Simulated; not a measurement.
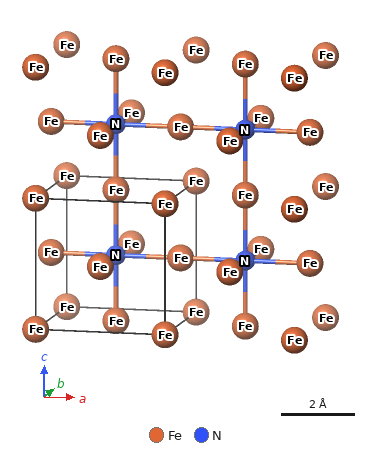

This is the input geometry for a relaxation of crystalline Fe4N (built on the database_221 type) (coarse preliminary run). A ball-and-stick model of the cell of the calculation, repeated 2 × 1 × 2 with one cell outlined, seen slightly off an axis.

Case: structure listed in a database for this formula (Pm-3m, No. 221).

Method: DFT PBE, scalar-relativistic, plane waves, PAW.

Input file:
```yaml
crystal:
  lattice:
    - [3.673673, 0.0, 0.0]
    - [0.0, 3.673673, 0.0]
    - [0.0, 0.0, 3.673673]
  atoms:
    - { symbol: Fe, position: [0.0, 0.5, 0.5], spin: 1.56 }
    - { symbol: Fe, position: [0.5, 0.5, 0.0], spin: 1.56 }
    - { symbol: Fe, position: [0.5, 0.0, 0.5], spin: 1.56 }
    - { symbol: Fe, position: [0.0, 0.0, 0.0], spin: 3.29 }
    - { symbol: "N", position: [0.5, 0.5, 0.5] }
basis:
  ecutwfc: 420
kpoints:
  mp_grid: { grid: [6, 6, 6] }
hamiltonian:
  xc: pbe
scf:
  occupations: { method: gaussian, width: 0.1 }
  lower_state_search: "off"
output:
  forces: true
  stress: true
  eigenvalues: true
  populations: true
magnetization:
  spin_polarized: true
relax:
  adjacent_minimum: "off"
  f_tol: 0.04
  max_steps: 70
  cell: { stress_tol: 0.4 }
```

Run as
```bash
dft run input.yaml --threads 1 --pin off --max-ram 2560MiB --backend cpu --events-out ev --progress --plain --runs-dir out
```

Predict the outcome.

The energy falls by 42.1 meV per atom in 3 accepted moves (6 points after the start). All forces vanish by symmetry, so only the cell relaxes. Pressure: 12.97 GPa at the start and −0.03 GPa at the end. The line search rejected the trial step at point 2 of the run, counted from 0. The SCF was repeated twice at an unchanged geometry on a basis and grid sized afresh for the cell, which shifted the energy by 2.8 meV per atom at most. No atom moves by more than 0.005 Å relative to the cell. Cell: a = b = c 3.674 → 3.785 Å (+3.0 %). Volume +9.4 %. Near-neighbour distances that change, for instance: Fe1–Fe2 2.598 → 2.676 Å, Fe1–N5 1.837 → 1.893 Å. The space group stays Pm-3m (No. 221).

After the run, drawn alike:

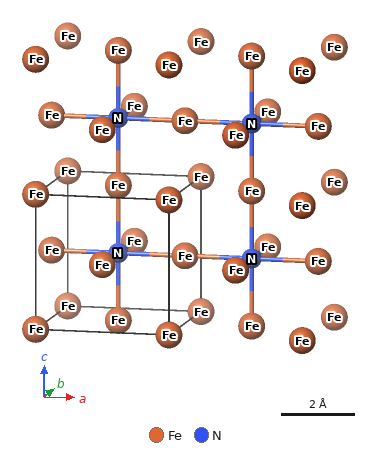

Timing: the PBE cell relaxation behind this (5 atoms in its input) needed 43 s of wall time on one thread of AMD EPYC 7B13 (Zen 3), with a peak memory of 0.44 GiB. The host was shared, so the time is rough. The program was a development build.
